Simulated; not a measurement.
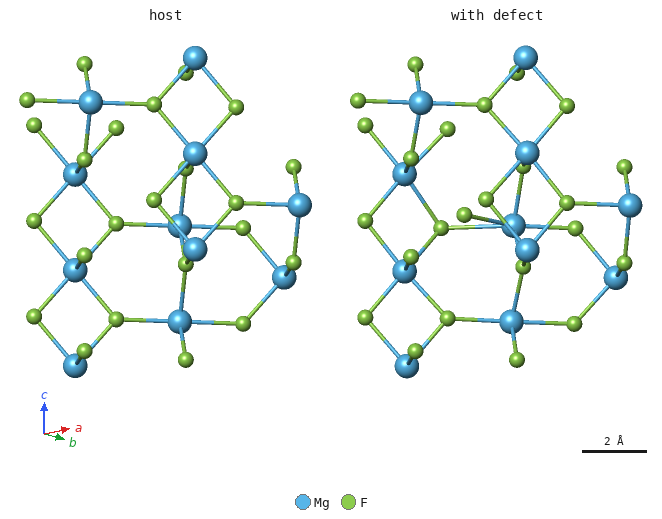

Left: perfect MgF2. Right: the same region with one point defect, after relaxing the atoms in a supercell of 48 sites. Style: ball-and-stick. Shown: the atoms within 5.4 Å of one point, in a slice 4.2 Å thick across the line of sight, from a free direction.

Computed with an electronic-structure code, DFT PBE, scalar-relativistic, plane waves, PAW. Settings: plane-wave cutoff 420 eV; k-point mesh 2 × 2 × 2; occupations gaussian; smearing width 0.01 eV; mesh shifted by (0.5, 0.5, 0.5); collinear spin. The cell is small and the k-mesh coarse, so the numbers are rough. The axes drawn are those of the host's conventional cell.

> What kind of defect was made?

An extra fluorine atom is put between the host's atoms (an interstitial).

The charge state of the cell is 0.

> What does the relaxation do around it?

The F atom starts at a place that has, in the undisturbed host, about 3 F at 1.73 to 1.84 Å, 1 Mg at 1.90 Å around it and ends with 2 F at 1.93 to 2.20 Å, 1 Mg at 2.11 Å. Of the host's atoms, a fluorine atom moves furthest from its site, by 0.62 Å. The F atom itself moves about 0.58 Å from where it was put, the exact value depending on how a shift of the host is counted. The cell's net moment is 1.00 μB. Relaxing the atoms from the host's sites lowers the energy by 3.13 eV. At a tolerance of 0.02 Å the relaxed supercell has space group Cm.

Wall time of the runs, where recorded: PBE single point (48 atoms), 11 s; PBE relaxation (49 atoms), 8.5 min. They ran on 4 threads of AMD EPYC 7R43 (Zen 3). Launch command: `dft run input.yaml --threads 4 --pin off --max-ram 6144MiB --backend cpu --events-out ev --progress --plain --runs-dir out`. This isn't a like-for-like benchmark. The machines were shared, so the times are rough. The program was a development build.
